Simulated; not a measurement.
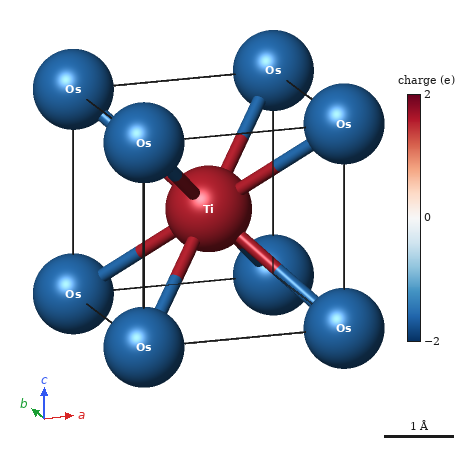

The crystal in a ball-and-stick representation, seen slightly off an axis. The edges of the simulation cell are marked. The atoms of this TiOs cell are coloured by their Bader charge.

The calculation used DFT, PAW plane waves, r2SCAN, with a plane-wave cutoff of 500 eV, an 8×8×8 k-point grid, cold smearing of 0.015 eV, no spin polarisation.

**Which element is the most positive, and which the most negative?**

Most positive: Ti; most negative: Os. Charges: about Ti +1.5 e; Os -1.5 e.

The picture shows a structure as deposited in the Crystallography Open Database, scaled to 103.4 % of the listed volume; the geometry isn't optimised. It went into a calculation with the program.

At this level of theory the cell isn't at rest (stretched, at -8 GPa), so its distances can differ from those at equilibrium, the more so the softer the solid.

Run time: the run behind this (2 atoms in its input) took 16 s of wall time on one thread (processor not recorded). The program was a development build.
